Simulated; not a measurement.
## Run report: WO₂, single-point calculation

- system: WO₂ (6 atoms in the cell)
- method: DFT, PBE, plane waves, PAW

The structure derives from a Materials Project entry. The run did not end well.

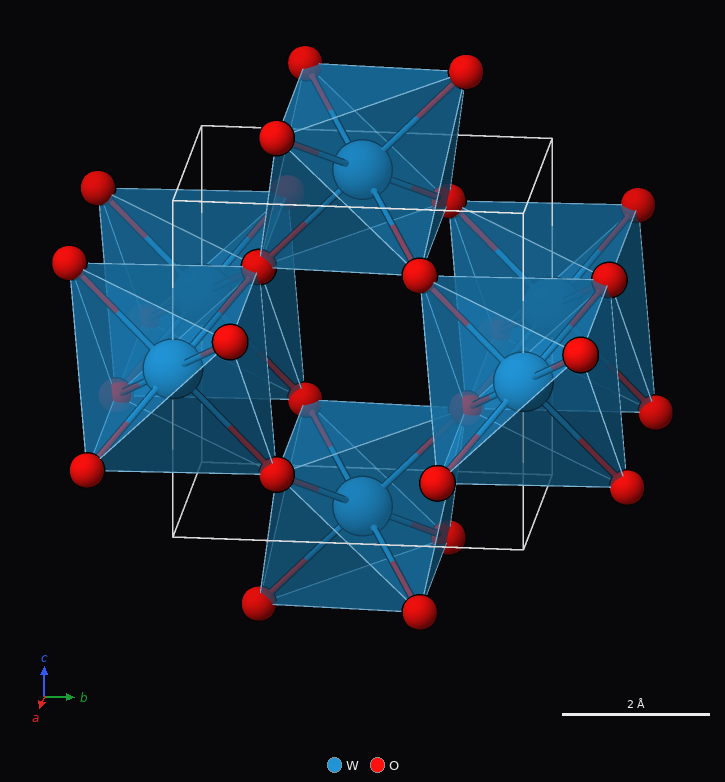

Figure 1. The structure (polyhedral view of the reduced cell, seen at an oblique angle; polyhedra are completed across the faces of the cell).

**The input**
```yaml
crystal:
  lattice:
    - [3.2125574343, 0.0, 0.0]
    - [0.0, 4.837014, 0.0]
    - [-3.1778773065, 0.0, 4.8044465663]
  atoms:
    - { symbol: W, position: [0.0, 0.5, 0.0], spin: 2.0 }
    - { symbol: W, position: [0.0, 0.0, 0.5], spin: 3.0 }
    - { symbol: O, position: [0.707661, 0.697736, 0.2040495], spin: 3.0 }
    - { symbol: O, position: [0.292339, 0.197736, 0.2959505], spin: 1.0 }
    - { symbol: O, position: [0.292339, 0.302264, 0.7959505], spin: 2.0 }
    - { symbol: O, position: [0.707661, 0.802264, 0.7040495], spin: 2.0 }
basis:
  ecutwfc: "300 eV"
kpoints:
  mp_grid: { grid: [14, 8, 8] }
hamiltonian:
  xc: pbe
scf:
  occupations: { method: gaussian, width: 0.1 }
output:
  forces: true
  eigenvalues: true
  stress: true
magnetization:
  spin_polarized: true
```

Run as:
```bash
dft run input.yaml --threads 1 --pin off --max-ram 2560MiB --backend cpu --events-out ev --progress --plain --runs-dir out
```

**The program's output**
```
Warning: basis.ecutwfc = 300 eV is below the records' recommended 420 eV, and the density's cutoff is lower with it unless basis.ecutrho_ratio is high enough to keep the records' density cutoff: compare with a run at a higher cutoff
Warning: where an SCF of this run starts from atoms to list the orders of its open shells, O (site 2, from 0) starts with 2.00 μB on its 2p shell, in the place of the 3.00 μB that the deck gives it: its open shells can hold no more by Hund's first rule. To start from spheres of the given moment, type scf.initial_density.shell_occupations: []
Engine: dft, x86_64-unknown-linux-gnu
Pseudopotentials: kind: paw
Pseudopotential: W, paw, valence charge 14, recommended cutoff 420 eV (normal), W.paw
Pseudopotential: O, paw, valence charge 6, recommended cutoff 420 eV (normal), O.paw
Functional definition: PBE
  parameter kappa = 0.804
  parameter beta = 0.06672455060314922
  exchange = pbe_x(kappa = kappa, mu = beta*pi^2/3)
  correlation = pbe_c(beta = beta)
Crystal: 6 atoms, lattice volume = 74.657 Å³
Basis set: ecut = 300 eV, 905 PW (Γ), exchange–correlation on 40×60×72 points (8 copies of the dense FFT grid, shifted against one another)
Bands: 39, of which v1, the nominal top of the filled ones, is band 26 counted from 1 (25 counted from 0)
Symmetry: 1 space group operations
Space group: P1 (ITA 1), of the structure as read, at distance tolerance 4.2e-5 Å
Magnetic group: BNS 1.1 (UNI 1), of the structure as read, at distance tolerance 4.2e-5 Å
k-points: 452 of 896 (time reversal used)
Non-local potential: W, projectors of the file, l = 0: 3, l = 1: 2, l = 2: 2, l = 3: 1
Non-local potential: O, projectors of the file, l = 0: 2, l = 1: 2, l = 2: 1
PAW form: soft (Blöchl's): semilocal exchange-correlation on the pseudo side does not see the compensation charge
PAW one-centre angular grid: W, 590 points (default); XC on 64 Gauss nodes
PAW one-centre angular grid: O, 110 points (default); XC on 64 Gauss nodes
Initial density: superposition of atomic densities (chi_scale 0.1, normalization cell, long waves kept (reshape's long-wave potential 0.00 eV rms))
Starting moments: Σ|m| = 13 μB on 6 of 6 sites
Initial wavefunctions: pseudopotential atomic-orbital guess
Functional: x = pbe(κ = 0.804, μ = 0.2195149727645171), c = pbe(β = 0.06672455060314922)
iter 1 solved again at ethr=1.11e-3 eV; its pass at ethr=3.10e-3 eV (dr2=5.77e-1 eV) is discarded
SCF iter   1: F=—  HF=-23029.715714 eV  |F-HF|=—  |Δ(HF+E_count)|=         —  Δρ=1.34e-1 (↑1.34e-1 ↓1.33e-1)  dr2=5.78e-1  dr2_m=1.18e1  M=2.165 μB ∫|m|=2.244 μB  β_m=0.30  ethr=1.11e-3  ⟨swp⟩=1.0  Hψ=188838  notcnv=0
Mixer restart at iter 1: flushing history
preconditioner: auto → Kerker (q_TF=auto, 2.569 Å⁻¹)  [metal: Δε(μ)=0.001 eV  Ē_g=13.495 eV  σ=0.100 eV  W_gap=0.00  n_scr=18 (ndim 8)  ℏωp=25.8 eV  f_vac=0.000  D(μ)=4.34/eV (n_scr^D=38)]
spin=Collinear: Kerker preconditioning applied to the charge; magnetization (m = ρ↑ − ρ↓) channel mixes plain (no charge-response kernel on spin).
SCF iter   2: F=—  HF=-23032.018570 eV  |F-HF|=—  |Δ(HF+E_count)|=    2.30e0  Δρ=1.00e-1 (↑9.03e-2 ↓1.00e-1)  dr2=7.44e-1  dr2_m=5.99e0  M=2.071 μB ∫|m|=2.128 μB  β_m=0.65  ethr=1.11e-3  ⟨swp⟩=2.0  Hψ=46168  notcnv=0  defer=2
SCF iter   3: F=—  HF=-23037.074999 eV  |F-HF|=—  |Δ(HF+E_count)|=    5.06e0  Δρ=1.23e-2 (↑1.23e-2 ↓1.07e-2)  dr2=3.27e-1  dr2_m=1.96e-2  M=1.631 μB ∫|m|=1.650 μB  β_m=0.79  ethr=1.11e-3  ⟨swp⟩=2.6  Hψ=71953  notcnv=0  defer=2509
SCF iter   4: F=—  HF=-23037.013998 eV  |F-HF|=—  |Δ(HF+E_count)|=   6.10e-2  Δρ=4.17e-3 (↑4.17e-3 ↓3.57e-3)  dr2=1.66e-2  dr2_m=1.82e-3  M=1.464 μB ∫|m|=1.485 μB  β_m=0.90  ethr=6.29e-4  ⟨swp⟩=2.3  Hψ=60428  notcnv=0  defer=3259
SCF iter   5: F=—  HF=-23037.046515 eV  |F-HF|=—  |Δ(HF+E_count)|=   3.25e-2  Δρ=1.81e-3 (↑1.13e-3 ↓1.81e-3)  dr2=3.33e-3  dr2_m=8.92e-4  M=1.363 μB ∫|m|=1.384 μB  β_m=0.95  ethr=3.19e-5  ⟨swp⟩=2.1  Hψ=53457  notcnv=0  defer=3305
SCF iter   6: F=—  HF=-23037.049075 eV  |F-HF|=—  |Δ(HF+E_count)|=   2.56e-3  Δρ=9.21e-4 (↑7.82e-4 ↓9.21e-4)  dr2=2.25e-4  dr2_m=4.59e-4  M=1.288 μB ∫|m|=1.308 μB  β_m=0.97  ethr=6.41e-6  ⟨swp⟩=2.0  Hψ=52811  notcnv=0  defer=3313
SCF iter   7: F=—  HF=-23037.049641 eV  |F-HF|=—  |Δ(HF+E_count)|=   5.66e-4  Δρ=5.79e-4 (↑5.79e-4 ↓4.26e-4)  dr2=8.33e-5  dr2_m=1.54e-4  M=1.187 μB ∫|m|=1.207 μB  β_m=0.99  ethr=4.34e-7  ⟨swp⟩=2.0  Hψ=59368  notcnv=0  defer=3313
SCF iter   8: F=—  HF=-23037.049777 eV  |F-HF|=—  |Δ(HF+E_count)|=   1.36e-4  Δρ=3.04e-4 (↑2.87e-4 ↓3.04e-4)  dr2=8.04e-5  dr2_m=4.72e-5  M=1.134 μB ∫|m|=1.153 μB  β_m=0.99  ethr=1.60e-7  ⟨swp⟩=2.0  Hψ=59173  notcnv=0  defer=3313
SCF iter   9: F=—  HF=-23037.049759 eV  |F-HF|=—  |Δ(HF+E_count)|=   1.78e-5  Δρ=1.82e-4 (↑1.82e-4 ↓9.63e-5)  dr2=4.05e-5  dr2_m=7.73e-6  M=1.095 μB ∫|m|=1.114 μB  β_m=0.96  ethr=1.55e-7  ⟨swp⟩=2.0  Hψ=59158  notcnv=0  defer=3313
SCF iter  10: F=—  HF=-23037.049768 eV  |F-HF|=—  |Δ(HF+E_count)|=   8.86e-6  Δρ=1.04e-4 (↑1.04e-4 ↓3.25e-5)  dr2=3.38e-5  dr2_m=1.23e-6  M=1.080 μB ∫|m|=1.099 μB  β_m=0.98  ethr=7.79e-8  ⟨swp⟩=2.1  Hψ=52805  notcnv=0  defer=3313
SCF iter  11: F=—  HF=-23037.049766 eV  |F-HF|=—  |Δ(HF+E_count)|=   2.25e-6  Δρ=3.48e-5 (↑3.32e-5 ↓3.48e-5)  dr2=2.98e-6  dr2_m=1.12e-7  M=1.076 μB ∫|m|=1.095 μB  β_m=0.96  ethr=6.50e-8  ⟨swp⟩=2.3  Hψ=43777  notcnv=0  defer=3313
SCF iter  12: F=—  HF=-23037.430237 eV  |F-HF|=—  |Δ(HF+E_count)|=         —  Δρ=2.46e-2 (↑2.45e-2 ↓2.46e-2)  dr2=1.11e-4  dr2_m=4.13e-1  M=-0.182 μB ∫|m|=1.106 μB  β_m=1.00  ethr=5.73e-9  ⟨swp⟩=2.1  Hψ=48489  notcnv=0  defer=3313
Mixer restart at iter 12: flushing history
SCF iter  13: F=—  HF=-23037.045897 eV  |F-HF|=—  |Δ(HF+E_count)|=   3.84e-1  Δρ=4.06e-3 (↑3.95e-3 ↓4.06e-3)  dr2=2.26e-4  dr2_m=1.09e-2  M=-0.033 μB ∫|m|=0.887 μB  β_m=0.96  ethr=9.62e-5  ⟨swp⟩=2.0  Hψ=66755  notcnv=0  defer=3313
SCF iter  14: F=—  HF=-23037.042318 eV  |F-HF|=—  |Δ(HF+E_count)|=   3.58e-3  Δρ=1.04e-3 (↑1.04e-3 ↓1.01e-3)  dr2=6.29e-5  dr2_m=6.97e-4  M=-0.020 μB ∫|m|=0.830 μB  β_m=0.98  ethr=4.34e-7  ⟨swp⟩=2.0  Hψ=66157  notcnv=0  defer=3286
```

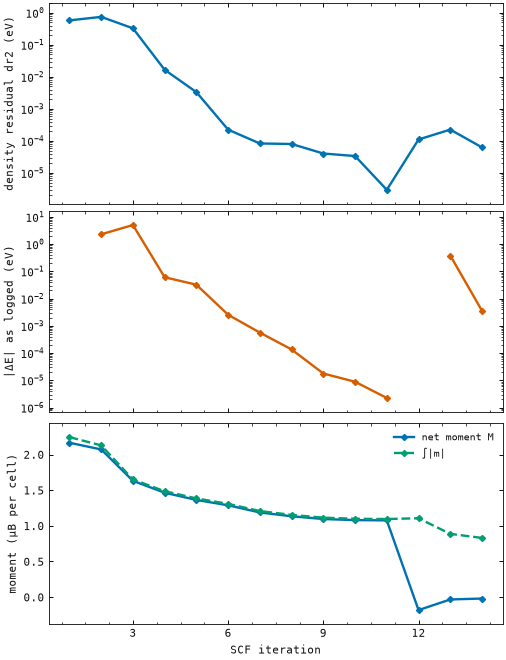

Figure 2. Convergence of the self-consistent field: density residual dr2, size of the energy change and magnetic moment against the SCF iteration. The run ended after 14 iterations. The net moment doesn't settle. Over the last steps it still swings between −0.2 and 1.1 μB per cell.

**Outcome**

```csv
quantity,value
outcome,stopped at the time limit
space group (tolerance 0.01 Å),P2₁/c (14)
hardware,"1 thread of AMD EPYC (Zen 3), 189 GiB of memory available, shared host"
wall time,4.7 min
peak memory,1.8 GiB
```

**Diagnosis**

Settings chosen away from the usual ones: magnetization set to {"spin_polarized": true}; basis.ecutwfc set to 300 eV (from 420). The run was cut off by its time limit, so the output is incomplete. The program warns: the cutoff is below the recommended one.
